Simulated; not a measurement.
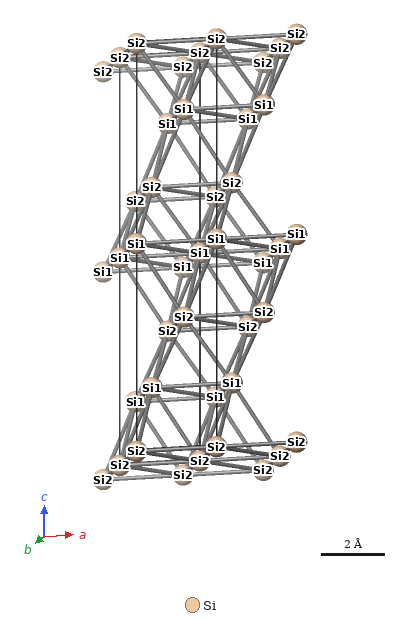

The structure (ball-and-stick view of the cell 3 times as large as that of the calculation, set on its symmetry axes, repeated 2 × 2 × 1, seen at an oblique angle; atoms are numbered from 1 in the order of the input). Near neighbours in the crystal (not all of them lie inside the picture): Si has 12 Si at 2.59 to 2.79 Å.

## Single-point calculation, with input and output: Si

System: Si (2 atoms in the cell).
Method: DFT PBE+D3(BJ), scalar-relativistic, plane waves, PAW, no spin polarisation.

The structure derives from a Materials Project entry. It belongs to a series of runs on one base structure; here: mode 6 (312.2 1/cm) frozen in, largest displacement -0.060 A. Figures and captions count atoms from 1; the log counts them from 0 in places.

Input file:
```yaml
crystal:
  lattice:
    - [0.0, -1.9005204428, -1.9005204428]
    - [-1.9005204428, 0.0, -1.9005204428]
    - [1.9005204428, 1.9005204428, -3.8010408856]
  atoms:
    - { symbol: Si, position: [0.5045619402, 0.5045619402, 0.4863296603] }
    - { symbol: Si, position: [-0.0045619402, -0.0045619402, 0.0136703397] }
basis:
  ecutwfc: 420
kpoints:
  mp_grid: { grid: [24, 24, 26] }
hamiltonian:
  xc: pbe
  dispersion: d3bj
scf:
  occupations: { method: gaussian, width: 0.15 }
output:
  forces: true
  stress: true
  eigenvalues: true
  write_density: true
  write_potential: true
  elf: true
  volumetric_format: npy
```

Run as:
```bash
dft run input.yaml --threads 2 --pin off --max-ram 5120MiB --backend cpu --events-out ev --progress --plain --runs-dir out
```

Log:
```
Warning: the atoms were moved onto the symmetric positions of the space group found under crystal.symmetry.tolerance 1.0e-5 (fractional; no operation is sought that the atoms, as they stand in a round, miss by more than twice it, and no atom is moved by as much as it), and the run uses the moved positions. Before a round's move an operation carried an atom to 4.16e-5 Å from where it should land, the largest such distance. Atom 0 (counting from 0) moved farthest, by 2.40e-5 Å; the longest move in fractions of the cell, of whichever atom, is 0.72 of the tolerance, in 1 round. To run the atoms as typed, lower crystal.symmetry.tolerance until the operations that they miss are no longer found, or set crystal.symmetry.detect: false (a key that needs symmetry detection or time reversal refuses this as the deck is read). The positions used, in the order of the run's atom list: position: [0.5045567799, 0.5045567799, 0.4863296603]; position: [-0.0045567799000000445, -0.0045567799000000445, 0.0136703397];
Warning: crystal.symmetry: narrowed to the stabiliser of the k-point mesh — unitary ops 12 → 4; excluded 8 operations that carry a point of the 24×24×26 mesh (shift [0, 0, 0]) off the mesh (the run samples exactly the mesh kpoints.mp_grid names, as under crystal.symmetry.detect: false, and its converged state has the mesh's symmetry, not the crystal's; ε∞, the Born charges and the force constants of a linear response (`dielectric:` by the response, `phonons.method: dfpt`) are averaged over those of the crystal's operations that the state keeps within a tolerance, where `mesh_tensors`, `unaveraged_element` or `gamma_mean_max_change_ev_ang2` stands beside them; a row that `dielectric.field_direction` solves alone is averaged likewise, with nothing beside; a Γ-centred mesh of equal divisions is mapped onto itself by every operation and keeps the whole group, as does a half-shifted one under kpoints.further_shifts: images)
Engine: dft, x86_64-unknown-linux-gnu
Pseudopotentials: kind: paw
Pseudopotential: Si, paw, valence charge 4, recommended cutoff 420 eV (normal), Si.paw
Functional definition: PBE
  parameter kappa = 0.804
  parameter beta = 0.06672455060314922
  exchange = pbe_x(kappa = kappa, mu = beta*pi^2/3)
  correlation = pbe_c(beta = beta)
Crystal: 2 atoms, lattice volume = 27.459 Å³
Basis set: ecut = 420 eV, 549 PW (Γ), exchange–correlation on 36×36×64 points (8 copies of the dense FFT grid, shifted against one another)
Bands: 8, of which v1, the nominal top of the filled ones, is band 4 counted from 1 (3 counted from 0)
Symmetry: 4 space group operations
k-points: 3914 of 14976
Non-local potential: Si, projectors of the file, l = 0: 2, l = 1: 2, l = 2: 2
PAW form: soft (Blöchl's): semilocal exchange-correlation on the pseudo side does not see the compensation charge
PAW one-centre angular grid: Si, 110 points (default); XC on 64 Gauss nodes
Initial density: superposition of atomic densities (neutral atoms: chi_scale 0, normalization atom), corrected by the library's trained network
Initial wavefunctions: pseudopotential atomic-orbital guess
Functional: x = pbe(κ = 0.804, μ = 0.2195149727645171), c = pbe(β = 0.06672455060314922)
SCF iter   1: F=—  HF=-1271.403094 eV  |F-HF|=—  |Δ(HF+E_count)|=         —  Δρ=2.11e-3  dr2=7.82e-4  ethr=1.77e-3  ⟨swp⟩=5.1  Hψ=230019  notcnv=0
preconditioner: auto → none  [metal: Δε(μ)=0.000 eV  Ē_g=10.400 eV  σ=0.150 eV  W_gap=0.00  n_scr=2 (ndim 8)  ℏωp=20.0 eV  f_vac=0.000  D(μ)=0.90/eV (n_scr^D=2)  sad-step TF]
SCF iter   2: F=—  HF=-1271.403196 eV  |F-HF|=—  |Δ(HF+E_count)|=   1.02e-4  Δρ=1.29e-3  dr2=3.08e-4  ethr=9.77e-6  ⟨swp⟩=1.6  Hψ=65690  notcnv=0
SCF iter   3: F=—  HF=-1271.403223 eV  |F-HF|=—  |Δ(HF+E_count)|=   2.67e-5  Δρ=9.96e-5  dr2=7.21e-6  ethr=3.85e-6  ⟨swp⟩=2.0  Hψ=45587  notcnv=0
SCF iter   4: F=—  HF=-1271.403212 eV  |F-HF|=—  |Δ(HF+E_count)|=   1.05e-5  Δρ=4.61e-5  dr2=7.49e-8  ethr=9.02e-8  ⟨swp⟩=2.1  Hψ=39415  notcnv=0
iter 5 did not close the SCF: its close was put off for the readings that it lacked (scf_convergence_deferred on its scf_iter line)
SCF iter   5: F=-1271.403213 eV  HF=-1271.403213 eV  |F-HF|=1.92e-8  |Δ(HF+E_count)|=   5.15e-7  Δρ=8.55e-6  dr2=3.54e-8  ethr=9.36e-10  ⟨swp⟩=2.7  Hψ=46341  notcnv=0
SCF iter   6: F=-1271.403213 eV  HF=-1271.403213 eV  |F-HF|=5.48e-11  |Δ(HF+E_count)|=  1.83e-10  Δρ=6.69e-7  dr2=1.59e-10  ethr=4.43e-10  ⟨swp⟩=6.1  Hψ=169023  notcnv=0
SCF 1 converged in 6 iterations: F = -1271.403213 eV  dr2 = 1.59e-10
  greatest PAW one-centre occupation: 0.675 electrons in one spin orbital (limit 2), on the Si atom at site 1 (counted from 0), in its partial waves of l = 0
```

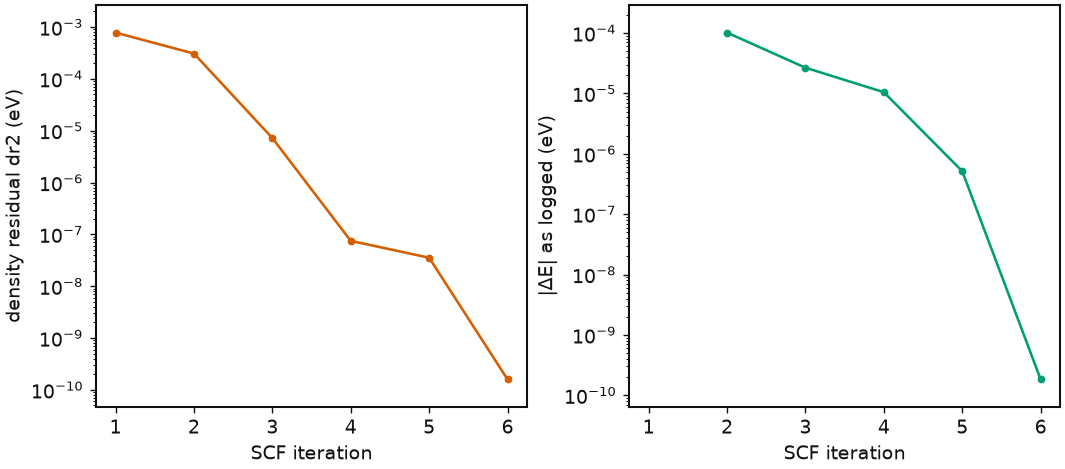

Convergence of the self-consistent field: density residual dr2 and size of the energy change against the SCF iteration. The residual falls at every step.

```
SCF converged after 6 iterations
Free energy (F): -1271.403213 eV
Harris-Foulkes:  -1271.403213 eV  (|F-HF|=5.48e-11)
Internal energy: -1271.393126 eV  (E = F + TS)
E sigma→0 (E₀):  -1271.398170 eV
Entropy (-TS):   -0.010087 eV (-5.043 meV/atom)
Fermi energy:    11.480174 eV
--- Per-component energies (eV) ---
  E_band       = 44.438112
  E_kinetic    = 84.482163
  E_local      = 7.653709  (includes V_loc(G=0)·N_el)
  E_nonlocal   = 50.880106
  E_hartree    = 1.166988
  E_xc         = -113.086941
  E_vxc        = -97.051629  (∫ρ·V_xc dr)
  E_paw        = -1024.369172  (= ΣΔE_a)
  E_vpaw       = -3.860211  (= ΣTr[D̂ρ^β])
  E_aug_tail   = 0.000014  (compensation charges beyond the density's cutoff)
  E_ewald      = -277.215166
  E_disp       = -0.904827  (pairwise vdW)
  E_smearing   = -0.010087  (= −TS)
  E_closure    = 0.000000  (closes the sum)
  Σ components = -1271.403213   (vs F -1271.403213, Δ=0.00e0)
--- Forces (eV/Å), atoms counted from 1 ---
  atom   1  Si     0.36581900     0.36581900    -0.36583507
  atom   2  Si    -0.36581900    -0.36581900     0.36583507
  max |Σ_I F_I| component: 5.55e-17 eV/Å
--- Stress (GPa, compression-positive) ---
        0.436096       0.045844      -0.034745
        0.045844       0.436096      -0.034745
       -0.034745      -0.034745       0.388776
  P = ⅓ Tr σ = 0.4203 GPa (4.203 kbar)
--- Band table (eV; the first three rows and the last of 3914) ---
  k-point 0: bands = ["-3.5393", "3.7020", "4.2124", "20.4002", "20.4002", "22.2719", "22.2720", "23.2526"]
  k-point 1: bands = ["-3.5284", "3.3542", "4.5804", "20.3954", "20.3955", "22.2753", "22.2753", "22.7227"]
  k-point 2: bands = ["-3.4960", "2.8541", "5.1411", "20.3822", "20.3822", "21.9836", "22.2697", "22.2697"]
  k-point 3913: bands = ["3.1474", "3.3475", "8.0270", "8.3005", "12.7608", "13.1143", "15.9290", "16.9324"]
```

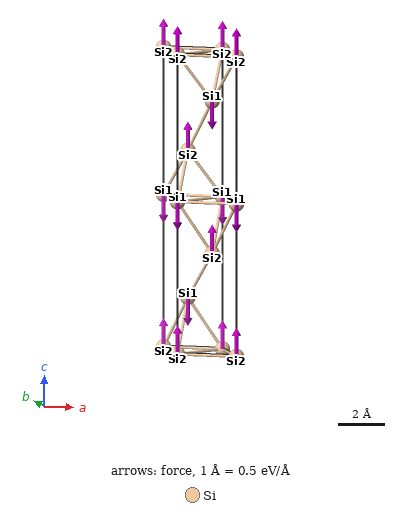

Forces on the atoms as pink arrows (ball-and-stick view of the cell 3 times as large as that of the calculation, set on its symmetry axes, seen slightly off an axis; atoms are numbered from 1 in the order of the input). The largest act on Si1, Si2 (0.63 eV/Å). The geometry is not a stationary point of this energy.

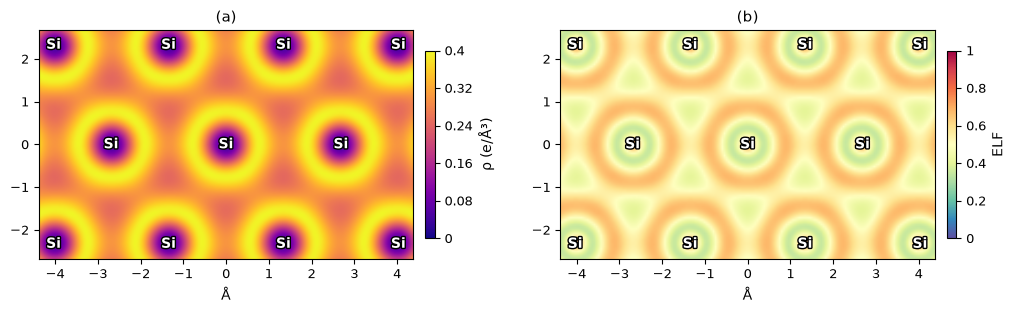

(a) valence charge density (pseudo); (b) ELF on the (001) plane of the conventional cell. Atoms in the plane: Si. Si–Si (2.69 Å): ρ at the midpoint is about 0.3 e/Å³; the ELF peaks at about 0.70 between the atoms. Away from the nuclei the density in this plane falls to 0.25 e/Å³ at its lowest. The fields are those of the smooth PAW valence density.

Summary:

- outcome: converged
- space group (tolerance 0.01 Å): R-3m (166)
- electrons treated: 8
- free energy: −1271.4032 eV
- Fermi energy: 11.480 eV
- gap on the k-point mesh: none (metallic)
- pressure: 0.42 GPa
- largest force (length of the vector): 0.634 eV/Å
- hardware: 2 threads of Intel Xeon @ 2.70GHz, 189 GiB of memory available, shared host
- wall time: 38 s (CPU time 72 s)
- peak memory: 1.2 GiB

Warnings of the run: the structure was made exactly symmetric; the k-point mesh lowers the symmetry that the run can use.
